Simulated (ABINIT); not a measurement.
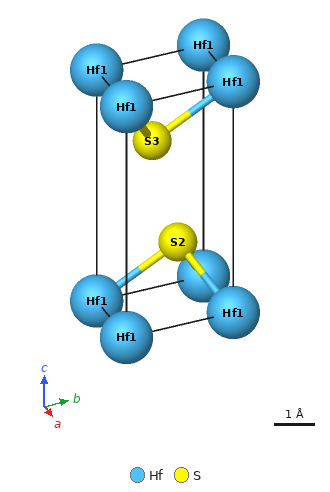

**Figure 1.** The structure (ball-and-stick view of the cell of the calculation, seen slightly off an axis; atoms are numbered from 1 in the order of the input).

# Single-point calculation, with input and output: HfS2

- system: HfS2 (3 atoms in the cell)
- method: Kohn-Sham DFT of a periodic cell, r2SCAN, JTH PAW PBE v2.0, no spin polarisation (ABINIT 10.8.3)

The structure derives from a Materials Project entry.

### Log
```
.Version 10.8.3 of ABINIT
 Symmetries : space group P-3 m 1 (#164); Bravais hP (primitive hexag.)
================================================================================
 Values of the parameters that define the memory need of the present run
     intxc =       0    ionmov =       0      iscf =      17    lmnmax =      18
     lnmax =       6     mgfft =      54  mpssoang =       3    mqgrid =    3494
     natom =       3  nloc_mem =       2    nspden =       1   nspinor =       1
    nsppol =       1      nsym =      12    n1xccc =       1    ntypat =       2
    occopt =       3   xclevel =       2
       mpw =        2640          nfft =       55296          nkpt =           6
 PAW method is used; the additional fine FFT grid is defined by:
   mgfftf=        72    nfftf =    145800
================================================================================
================================================================================

--------------------------------------------------------------------------------
------------- Echo of variables that govern the present computation ------------
--------------------------------------------------------------------------------
 -outvars: echo values of preprocessed input variables --------
            acell      1.0000000000E+00  1.0000000000E+00  1.0000000000E+00 Bohr
              amu      1.78490000E+02  3.20660000E+01
             ecut      2.40000000E+01 Hartree
              ixc     -497498
         kptrlatt        3    0    0      0    3    0      0    0    2
          kptrlen      2.06339055E+01
            natom           3
            nband          16
            ngfft          32      32      54
          ngfftdg          45      45      72
             nkpt           6
            nstep         100
             nsym          12
           ntypat           2
           occopt           3
        pawecutdg      4.60000000E+01 Hartree
         pawxcdev           0
        prtebands           0
           prteig           0
          prtkden           1
           prtpot           1
         prtvclmb           1
           prtvha           1
           prtvol           2
            prtwf           0
            rprim      6.8779684858E+00  0.0000000000E+00  0.0000000000E+00
                      -3.4389842429E+00  5.9564954351E+00  0.0000000000E+00
                       0.0000000000E+00  0.0000000000E+00  1.1443354599E+01
          spgroup         164
           tolvrs      1.00000000E-07
           tsmear      1.83746611E-03 Hartree
            typat      1  2  2
          usekden           1
           useylm           1
           xangst      0.0000000000E+00  0.0000000000E+00  0.0000000000E+00
                       1.0173469168E-16  2.1013610926E+00  1.4294031062E+00
                       1.8198320888E+00  1.0506805463E+00  4.6261593597E+00
            xcart      0.0000000000E+00  0.0000000000E+00  0.0000000000E+00
                       1.9225070478E-16  3.9709969567E+00  2.7011803942E+00
                       3.4389842429E+00  1.9854984784E+00  8.7421742047E+00
             xred      0.0000000000E+00  0.0000000000E+00  0.0000000000E+00
                       3.3333333333E-01  6.6666666667E-01  2.3604795000E-01
                       6.6666666667E-01  3.3333333333E-01  7.6395205000E-01
            znucl       72.00000   16.00000

================================================================================

 chkinp: Checking input parameters for consistency.

================================================================================
== DATASET  1 ==================================================================

--- !DatasetInfo
iteration_state: {dtset: 1, }
dimensions: {natom: 3, nkpt: 6, mband: 16, nsppol: 1, nspinor: 1, nspden: 1, mpw: 2640, }
cutoff_energies: {ecut:  24.0, pawecutdg:  46.0, }
electrons: {nelect:   2.40000000E+01, charge:   0.00000000E+00, occopt:   3.00000000E+00, tsmear:   1.83746611E-03, }
meta: {optdriver: 0, ionmov: 0, optcell: 0, iscf: 17, paral_kgb: 0, }
...

 Real(R)+Recip(G) space primitive vectors, cartesian coordinates (Bohr,Bohr^-1):
 R(1)=  6.8779685  0.0000000  0.0000000  G(1)=  0.1453918  0.0839420  0.0000000
 R(2)= -3.4389842  5.9564954  0.0000000  G(2)=  0.0000000  0.1678840  0.0000000
 R(3)=  0.0000000  0.0000000 11.4433546  G(3)=  0.0000000  0.0000000  0.0873870
 Unit cell volume ucvol=  4.6881808E+02 bohr^3
 Angles (23,13,12)=  9.00000000E+01  9.00000000E+01  1.20000000E+02 degrees

 Coarse grid specifications (used for wave-functions):

 getcut: wavevector=  0.0000  0.0000  0.0000  ngfft=  32  32  54
         ecut(hartree)=     24.000   => boxcut(ratio)=   2.10969

 Fine grid specifications (used for densities):

 getcut: wavevector=  0.0000  0.0000  0.0000  ngfft=  45  45  72
         ecut(hartree)=     46.000   => boxcut(ratio)=   2.06080

--- Pseudopotential description ------------------------------------------------
- pspini: atom type   1  psp file is ./Hf.GGA_PBE-JTH.xml
 Pseudopotential format is: paw10
 basis_size (lnmax)=  6 (lmn_size= 18), orbitals=   0   0   1   1   2   2
 Spheres core radius: rc_sph= 2.41119446
 Shapefunction is SIN type: shapef(r)=[sin(pi*r/rshp)/(pi*r/rshp)]**2
 Radius for shape functions =  2.41119446
 Compensation charge density is not taken into account in XC energy/potential

- pspini: atom type   2  psp file is ./S.GGA_PBE-JTH.xml
 Pseudopotential format is: paw10
 basis_size (lnmax)=  4 (lmn_size=  8), orbitals=   0   0   1   1
 Spheres core radius: rc_sph= 1.90380259
 Shapefunction is SIN type: shapef(r)=[sin(pi*r/rshp)/(pi*r/rshp)]**2
 Radius for shape functions =  1.40128485
 Compensation charge density is not taken into account in XC energy/potential

   2.38316008E+03                                ecore*ucvol(ha*bohr**3)
--------------------------------------------------------------------------------

================================================================================

--- !BeginCycle
iteration_state: {dtset: 1, }
solver: {iscf: 17, nstep: 100, nline: 4, wfoptalg: 10, }
tolerances: {tolvrs: 1.00E-07, }
...

     iter   Etot(hartree)      deltaE(h)  residm     nres2
 ETOT  1  -24.608476504461    -2.461E+01 4.354E+00 2.561E+00
 ETOT  2  -25.664567501473    -1.056E+00 7.167E-02 6.411E+00
 ETOT  3  -25.651823321431     1.274E-02 5.675E-02 3.199E+00
 ETOT  4  -25.641263973876     1.056E-02 1.900E-02 3.157E-01
 ETOT  5  -25.641720341025    -4.564E-04 2.702E-03 2.725E-02
 ETOT  6  -25.641761893424    -4.155E-05 1.815E-03 3.057E-03
 ETOT  7  -25.641764063799    -2.170E-06 1.127E-03 8.220E-04
 ETOT  8  -25.641762237470     1.826E-06 8.429E-04 7.248E-05
 ETOT  9  -25.641762434604    -1.971E-07 8.483E-04 4.184E-06
 ETOT 10  -25.641762454198    -1.959E-08 6.084E-04 8.559E-07
 ETOT 11  -25.641762457097    -2.899E-09 5.336E-04 4.871E-08

 At SCF step   11       nres2   =  4.87E-08 < tolvrs=  1.00E-07 =>converged.

Result for kinetic energy density :

--------------------------------------------------------------------------------
 Total kinetic energy density [Ha/Bohr^3]
)     Maximum=    5.1964E-01  at reduced coord.    0.6667    0.3333    0.7778
)     Minimum=    6.3805E-04  at reduced coord.    0.0000    0.0000    0.5000
   Integrated=    1.4118E+01
--------------------------------------------------------------------------------

 Cartesian components of stress tensor (hartree/bohr^3)
  sigma(1 1)= -6.44395411E-05  sigma(3 2)=  0.00000000E+00
  sigma(2 2)= -6.44395410E-05  sigma(3 1)=  0.00000000E+00
  sigma(3 3)=  2.60519271E-06  sigma(2 1)=  0.00000000E+00

--- !ResultsGS
iteration_state: {dtset: 1, }
comment   : Summary of ground state results
lattice_vectors:
- [  6.8779685,   0.0000000,   0.0000000, ]
- [ -3.4389842,   5.9564954,   0.0000000, ]
- [  0.0000000,   0.0000000,  11.4433546, ]
lattice_lengths: [   6.87797,    6.87797,   11.44335, ]
lattice_angles: [ 90.000,  90.000, 120.000, ] # degrees, (23, 13, 12)
lattice_volume:   4.6881808E+02
convergence: {deltae: -2.899E-09, res2:  4.871E-08, residm:  5.336E-04, diffor: null, }
etotal    :  -2.56417625E+01
entropy   :   0.00000000E+00
fermie    :   6.40041592E-02
cartesian_stress_tensor: # hartree/bohr^3
- [ -6.44395411E-05,   0.00000000E+00,   0.00000000E+00, ]
- [  0.00000000E+00,  -6.44395410E-05,   0.00000000E+00, ]
- [  0.00000000E+00,   0.00000000E+00,   2.60519271E-06, ]
pressure_GPa:   1.2384E+00
xred      :
- [  0.0000E+00,   0.0000E+00,   0.0000E+00, Hf]
- [  3.3333E-01,   6.6667E-01,   2.3605E-01,  S]
- [  6.6667E-01,   3.3333E-01,   7.6395E-01,  S]
cartesian_forces: # hartree/bohr
- [ -4.17587680E-28,   7.23283079E-28,  -0.00000000E+00, ]
- [  8.35175360E-28,  -2.89313232E-27,  -2.06298963E-03, ]
- [ -4.17587680E-28,   2.16984924E-27,   2.06298963E-03, ]
force_length_stats: {min:   8.35175360E-28, max:   2.06298963E-03, mean:   1.37532642E-03, }
...

 Integrated electronic density in atomic spheres:
 ------------------------------------------------
 Atom  Sphere_radius  Integrated_density
    1        2.41119          9.36148538
    2        1.90380          3.61756269
    3        1.90380          3.61756269

================================================================================

 ----iterations are completed or convergence reached----

 Mean square residual over all n,k,spin=   59.828E-07; max=  53.362E-05
   0.0000  0.0000  0.0000    1  5.33620E-04 kpt; spin; max resid(k); each band:
  1.67E-12 1.02E-12 1.32E-13 1.31E-13 9.33E-11 6.75E-11 1.22E-10 2.63E-11
  2.08E-11 5.63E-11 1.15E-11 1.34E-11 8.68E-12 3.14E-11 1.88E-10 5.34E-04
   0.3333  0.0000  0.0000    1  5.68224E-07 kpt; spin; max resid(k); each band:
  1.73E-12 1.44E-12 1.24E-12 4.73E-13 7.26E-11 5.98E-11 4.35E-11 2.55E-11
  7.20E-11 2.69E-11 1.92E-11 4.28E-11 3.15E-11 5.33E-09 6.19E-09 5.68E-07
   0.3333  0.3333  0.0000    1  2.97211E-08 kpt; spin; max resid(k); each band:
  1.59E-12 1.15E-12 7.07E-13 1.41E-12 5.80E-11 6.20E-11 5.13E-11 2.23E-11
  4.43E-11 7.34E-11 9.22E-11 1.65E-11 4.08E-11 5.70E-11 2.97E-08 2.65E-08
   0.0000  0.0000  0.5000    1  3.61646E-05 kpt; spin; max resid(k); each band:
  1.65E-12 1.12E-12 1.79E-13 1.75E-13 5.82E-11 9.83E-11 4.63E-11 2.64E-11
  1.73E-11 7.70E-11 1.38E-11 1.30E-11 1.12E-11 6.64E-12 1.51E-09 3.62E-05
   0.3333  0.0000  0.5000    1  3.88593E-06 kpt; spin; max resid(k); each band:
  1.72E-12 1.43E-12 1.90E-12 2.93E-13 6.71E-11 7.65E-11 7.56E-11 8.49E-11
  2.07E-11 4.24E-11 1.58E-11 4.40E-11 3.87E-11 2.01E-08 6.23E-09 3.89E-06
   0.3333  0.3333  0.5000    1  1.19635E-08 kpt; spin; max resid(k); each band:
  1.85E-12 9.95E-13 9.39E-13 1.48E-12 6.06E-11 6.06E-11 4.21E-11 5.61E-11
  5.71E-11 1.67E-11 5.81E-11 6.66E-11 3.10E-11 1.13E-10 4.87E-10 1.20E-08
 reduced coordinates (array xred) for    3 atoms
       0.000000000000      0.000000000000      0.000000000000
       0.333333333333      0.666666666667      0.236047950000
       0.666666666667      0.333333333333      0.763952050000
 rms dE/dt=  1.1129E-02; max dE/dt=  2.3608E-02; dE/dt below (all hartree)
    1       0.000000000000      0.000000000000      0.000000000000
    2      -0.000000000000      0.000000000000      0.023607521835
    3       0.000000000000     -0.000000000000     -0.023607521835

 cartesian coordinates (angstrom) at end:
    1      0.00000000000000     0.00000000000000     0.00000000000000
    2      0.00000000000000     2.10136109264286     1.42940310617541
    3      1.81983208876259     1.05068054632143     4.62615935973634

 cartesian forces (hartree/bohr) at end:
    1     -0.00000000000000     0.00000000000000    -0.00000000000000
    2      0.00000000000000    -0.00000000000000    -0.00206298962692
    3     -0.00000000000000     0.00000000000000     0.00206298962692
 frms,max,avg= 9.7250264E-04 2.0629896E-03   0.000E+00  0.000E+00  0.000E+00 h/b

 cartesian forces (eV/Angstrom) at end:
    1     -0.00000000000000     0.00000000000000    -0.00000000000000
    2      0.00000000000000    -0.00000000000000    -0.10608319187057
    3     -0.00000000000000     0.00000000000000     0.10608319187057
 frms,max,avg= 5.0008096E-02 1.0608319E-01   0.000E+00  0.000E+00  0.000E+00 e/A
 length scales=  1.000000000000  1.000000000000  1.000000000000 bohr
              =  0.529177210544  0.529177210544  0.529177210544 angstroms
 Fermi (or HOMO) energy (hartree) =   0.06400   Average Vxc (hartree)=  -0.36980
 Eigenvalues (hartree) for nkpt=   6  k points:
 kpt#   1, nband= 16, wtk=  0.05556, kpt=  0.0000  0.0000  0.0000 (reduced coord)
  -2.31541   -1.13753   -1.13222   -1.13222   -0.46291   -0.40039   -0.13550   -0.07099
  -0.07099    0.03232    0.03252    0.03252    0.11966    0.11966    0.14639    0.25361
      occupation numbers for kpt#   1
   2.00000    2.00000    2.00000    2.00000    2.00000    2.00000    2.00000    2.00000
   2.00000    2.00000    2.00000    2.00000    0.00000    0.00000    0.00000    0.00000
 kpt#   2, nband= 16, wtk=  0.33333, kpt=  0.3333  0.0000  0.0000 (reduced coord)
  -2.31522   -1.13758   -1.13641   -1.13342   -0.42601   -0.40486   -0.11527   -0.08135
  -0.07670   -0.05855   -0.01033    0.00019    0.10104    0.18132    0.19184    0.26763
      occupation numbers for kpt#   2
   2.00000    2.00000    2.00000    2.00000    2.00000    2.00000    2.00000    2.00000
   2.00000    2.00000    2.00000    2.00000    0.00000    0.00000    0.00000    0.00000
 kpt#   3, nband= 16, wtk=  0.11111, kpt=  0.3333  0.3333  0.0000 (reduced coord)
  -2.31513   -1.13710   -1.13710   -1.13591   -0.40495   -0.40495   -0.11176   -0.09527
  -0.09527   -0.04188   -0.04188   -0.02737    0.14241    0.18494    0.18494    0.25608
      occupation numbers for kpt#   3
   2.00000    2.00000    2.00000    2.00000    2.00000    2.00000    2.00000    2.00000
   2.00000    2.00000    2.00000    2.00000    0.00000    0.00000    0.00000    0.00000
 kpt#   4, nband= 16, wtk=  0.05556, kpt=  0.0000  0.0000  0.5000 (reduced coord)
  -2.31541   -1.13754   -1.13222   -1.13222   -0.45684   -0.41076   -0.10066   -0.07000
  -0.07000   -0.02568    0.02918    0.02918    0.11856    0.11856    0.15765    0.26288
      occupation numbers for kpt#   4
   2.00000    2.00000    2.00000    2.00000    2.00000    2.00000    2.00000    2.00000
   2.00000    2.00000    2.00000    2.00000    0.00000    0.00000    0.00000    0.00000
 kpt#   5, nband= 16, wtk=  0.33333, kpt=  0.3333  0.0000  0.5000 (reduced coord)
  -2.31522   -1.13758   -1.13642   -1.13342   -0.42299   -0.40815   -0.12093   -0.09753
  -0.06078   -0.04666   -0.00698    0.00212    0.09681    0.18343    0.19222    0.25792
      occupation numbers for kpt#   5
   2.00000    2.00000    2.00000    2.00000    2.00000    2.00000    2.00000    2.00000
   2.00000    2.00000    2.00000    2.00000    0.00000    0.00000    0.00000    0.00000
 kpt#   6, nband= 16, wtk=  0.11111, kpt=  0.3333  0.3333  0.5000 (reduced coord)
  -2.31513   -1.13710   -1.13710   -1.13591   -0.40499   -0.40499   -0.10340   -0.10066
  -0.10066   -0.04238   -0.03217   -0.03217    0.14851    0.17458    0.17458    0.27412
      occupation numbers for kpt#   6
   2.00000    2.00000    2.00000    2.00000    2.00000    2.00000    2.00000    2.00000
   2.00000    2.00000    2.00000    2.00000    0.00000    0.00000    0.00000    0.00000
 Total charge density [el/Bohr^3]
)     Maximum=    7.5721E-01  at reduced coord.    0.0000    0.0000    0.0000
)Next maximum=    7.4768E-01  at reduced coord.    0.9778    0.9778    0.0000
)     Minimum=   -2.2578E-01  at reduced coord.    0.3333    0.6667    0.2361
)Next minimum=   -2.2578E-01  at reduced coord.    0.6667    0.3333    0.7639
   Integrated=    2.4000E+01

--- !EnergyTerms
iteration_state     : {dtset: 1, }
comment             : Components of total free energy in Hartree
kinetic             :  1.41183094097559E+01
hartree             :  1.75830583385328E+01
xc                  : -1.55981987730321E+01
Ewald energy        : -4.65583702364969E+01
psp_core            :  5.08333655764184E+00
local_psp           : -2.88214760181585E+01
PAW spherical_terms :  2.85515402514578E+01
internal            : -2.56418004702992E+01
'-kT*entropy'       : -8.90132540646948E-10
total_energy        : -2.56418004711894E+01
total_energy_eV     : -6.97748936663912E+02
...

--- !EnergyTermsDC
iteration_state     : {dtset: 1, }
comment             : '"Double-counting" decomposition of free energy'
band_energy         : -1.37805005667862E+01
Ewald energy        : -4.65583702364969E+01
psp_core            :  5.08333655764184E+00
xc_dc               : -2.12927950165952E+01
PAW spherical_terms :  5.09065668060296E+01
internal            : -2.56417624562068E+01
'-kT*entropy'       : -8.90132540646948E-10
total_energy_dc     : -2.56417624570970E+01
total_energy_dc_eV  : -6.97747902247761E+02
...

--- !EnergyTermsWithPAWCore
iteration_state     : {dtset: 1, }
comment             : 'Components of total free energy, including PAW core contributions'
Total energy        : -1.58777969929668E+04
Total energy DC     : -1.58777969549527E+04
Total energy (eV)   : -4.32056866710895E+05
Total energy DC (eV): -4.32056865676479E+05
...

 Cartesian components of stress tensor (hartree/bohr^3)
  sigma(1 1)= -6.44395411E-05  sigma(3 2)=  0.00000000E+00
  sigma(2 2)= -6.44395410E-05  sigma(3 1)=  0.00000000E+00
  sigma(3 3)=  2.60519271E-06  sigma(2 1)=  0.00000000E+00

-Cartesian components of stress tensor (GPa)         [Pressure=  1.2384E+00 GPa]
- sigma(1 1)= -1.89587675E+00  sigma(3 2)=  0.00000000E+00
- sigma(2 2)= -1.89587675E+00  sigma(3 1)=  0.00000000E+00
- sigma(3 3)=  7.66474159E-02  sigma(2 1)=  0.00000000E+00

== END DATASET(S) ==============================================================
================================================================================

 -outvars: echo values of variables after computation  --------
            acell      1.0000000000E+00  1.0000000000E+00  1.0000000000E+00 Bohr
           etotal     -2.5641762457E+01
            fcart     -4.1758768023E-28  7.2328307878E-28 -0.0000000000E+00
                       8.3517536047E-28 -2.8931323151E-27 -2.0629896269E-03
                      -4.1758768023E-28  2.1698492363E-27  2.0629896269E-03
            rprim      6.8779684858E+00  0.0000000000E+00  0.0000000000E+00
                      -3.4389842429E+00  5.9564954351E+00  0.0000000000E+00
                       0.0000000000E+00  0.0000000000E+00  1.1443354599E+01
           strten     -6.4439541073E-05 -6.4439540958E-05  2.6051927144E-06
                       0.0000000000E+00  0.0000000000E+00  0.0000000000E+00
           xangst      0.0000000000E+00  0.0000000000E+00  0.0000000000E+00
                       1.0173469168E-16  2.1013610926E+00  1.4294031062E+00
                       1.8198320888E+00  1.0506805463E+00  4.6261593597E+00
             xred      0.0000000000E+00  0.0000000000E+00  0.0000000000E+00
                       3.3333333333E-01  6.6666666667E-01  2.3604795000E-01
                       6.6666666667E-01  3.3333333333E-01  7.6395205000E-01
 Calculation completed.
```

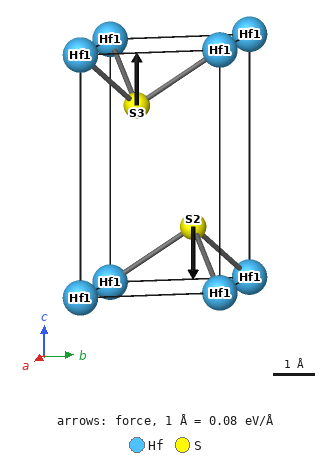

**Figure 2.** Forces on the atoms as black arrows (ball-and-stick view of the cell of the calculation, seen slightly off an axis; atoms are numbered from 1 in the order of the input). The largest act on S2, S3 (0.11 eV/Å). 

The run was set up as follows.

### Input file
```
# Pseudopotentials
pp_dirpath "./"
pseudos "Hf.GGA_PBE-JTH.xml, S.GGA_PBE-JTH.xml"

# Structure
acell 3*1.0
rprim
     6.8779684858     0.0000000000     0.0000000000
    -3.4389842429     5.9564954351     0.0000000000
     0.0000000000     0.0000000000    11.4433545989
ntypat 2
znucl 72 16
natom 3
typat 1 2 2
xred
     0.0000000000     0.0000000000     0.0000000000
     0.3333333333     0.6666666667     0.2360479500
     0.6666666667     0.3333333333     0.7639520500

# Plane-wave basis
ecut 653.073270 eV
pawecutdg 46.0

# k points
kptopt 1
ngkpt 3 3 2
nshiftk 1
shiftk 0.0 0.0 0.0

# Exchange and correlation
ixc -497498
usekden 1
pawxcdev 0

# Bands and occupations
nband 16
occopt 3
tsmear 0.05 eV

# SCF cycle
nstep 100
tolvrs 1.0e-7

# Output
iomode 3
prtwf 0
prteig 0
prtebands 0
prtvol 2
prtden 1
prtvha 1
prtvclmb 1
prtpot 1
```

Launch command:
```bash
abinit run.abi > log 2>&1
```

### Results in brief

```json
{"quantity": "outcome", "value": "converged"}
{"quantity": "space group (tolerance 0.01 Å)", "value": "P-3m1 (164)"}
{"quantity": "electrons treated", "value": "24"}
{"quantity": "free energy", "value": "−697.7479 eV"}
{"quantity": "Fermi energy", "value": "1.742 eV"}
{"quantity": "gap on the k-point mesh", "value": "1.75 eV"}
{"quantity": "pressure", "value": "1.24 GPa"}
{"quantity": "largest force (length of the vector)", "value": "0.106 eV/Å"}
{"quantity": "hardware", "value": "1 thread of Arm Neoverse V2, 24 GiB of memory available, shared host"}
{"quantity": "wall time", "value": "36 s"}
{"quantity": "peak memory", "value": "0.18 GiB"}
```

### Remarks

Spin–orbit coupling is left out, which matters for Hf. The k-point mesh is coarse for a cell of this size, so the results may not be converged.
